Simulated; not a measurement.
```xyz
8
Lattice="5.9743 0.0000 0.0000 0.0000 5.9743 0.0000 0.0000 0.0000 5.9743" Properties=species:S:1:pos:R:3 pbc="T T T"
Pb    0.0000    0.0000    0.0000
Pb    2.9872    2.9872    0.0000
Pb    2.9872    0.0000    2.9872
Pb    0.0000    2.9872    2.9872
S     2.9872    0.0000    0.0000
S     0.0000    2.9872    0.0000
S     0.0000    0.0000    2.9872
S     2.9872    2.9872    2.9872
```

Space group Fm-3m.

These are results of DFT r2SCAN, scalar-relativistic, plane waves, PAW, not measurements.

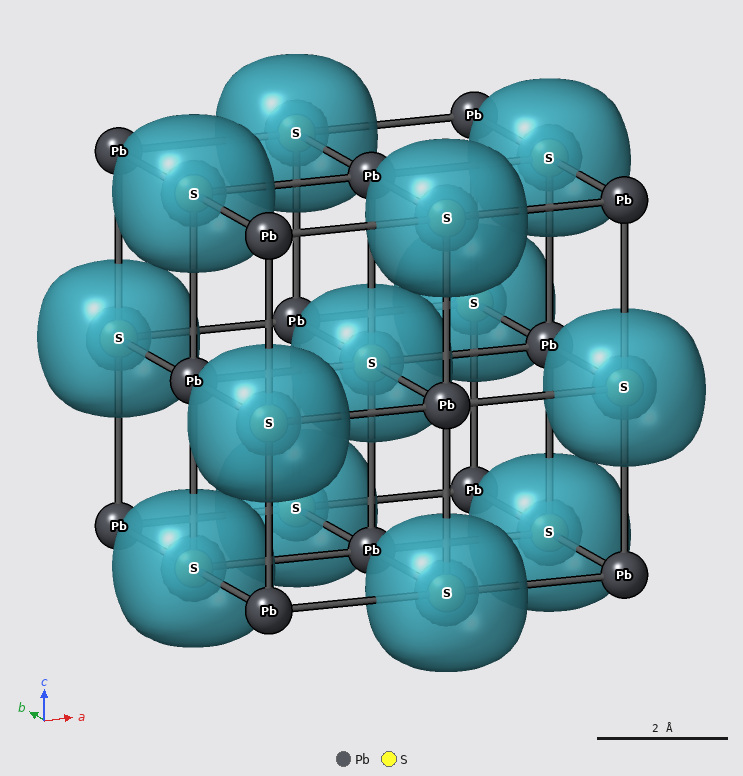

PbS. Isosurface of the electron localisation function at 0.65 (cyan), seen slightly off an axis. Core shells and regions of very low density are left out. Sticks mark near contacts.

In a PAW calculation such maps are meaningful between the atoms, not at the nuclei.

Identify the bonds, lone pairs and shells in this picture.

Answer. The ELF exceeds this value in four regions wrapped around S (the valence shell of each), counted in one cell of 8 atoms. Regions shared between cells count once.

Values along some short contacts:
Pb–S (2.99 Å): the ELF peaks at about 0.85 in the valence shell of S, 0.8 Å from its nucleus, and drops to about 0.20 between the two atoms.

Does the calculation give a band gap?

Answer. It is gapped, with a Kohn–Sham gap of 0.69 eV on the k-point mesh (the band edges may lie off the mesh, which would make the gap smaller).

A run of the r2SCAN cell relaxation behind this (2 atoms in its input) took 8.1 s on one thread of Intel Xeon 6975P-C (Granite Rapids), with a peak memory of 0.54 GiB. Launch command: `dft run input.yaml --threads 1 --pin off --max-ram 2560MiB --backend cpu --events-out ev --progress --plain --runs-dir out`. The host was shared with other jobs. The program was a development build.
